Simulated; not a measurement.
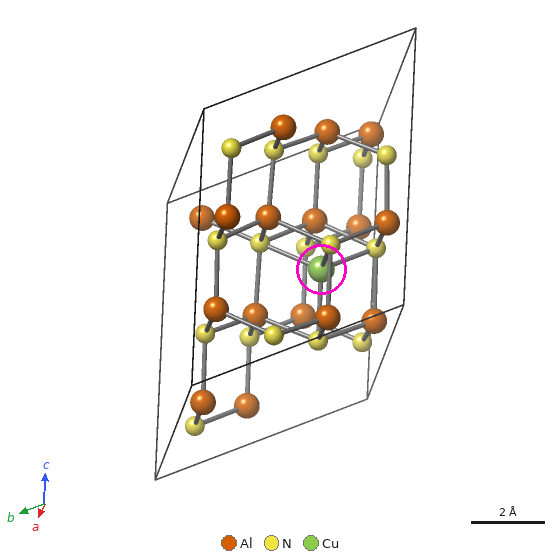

The figure gives a ball-and-stick picture of the atoms, viewed from a general direction. The supercell is outlined; an atom on or near a face, edge or corner is repeated at each equivalent position. The host is AlN, in a cell of 32 sites, and the cell carries a charge of +1. A ring marks the defect's site.

**Describe the defect.**

An interstitial copper atom. It is bonded to four N in a tetrahedral arrangement at about 2.0 Å. Some metal-metal contacts may not be counted.

All computed values are from the program, DFT PBE, scalar-relativistic, plane waves, PAW. Settings: E_cut = 420 eV, k-point mesh 2×2×2, Gaussian smearing of 0.01 eV, collinear spins.

**Does the cell have a net magnetic moment?**

No net moment in this solution.

The atoms were relaxed in the host's cell with DFT PBE, scalar-relativistic, plane waves, PAW.

Timing: the PBE relaxation behind this (33 atoms in its input) took 13 s of wall time on 4 threads of Intel Xeon 6975P-C (Granite Rapids), with a peak memory of 1.1 GiB. The machine was shared, so the time is rough. The program was a development build.
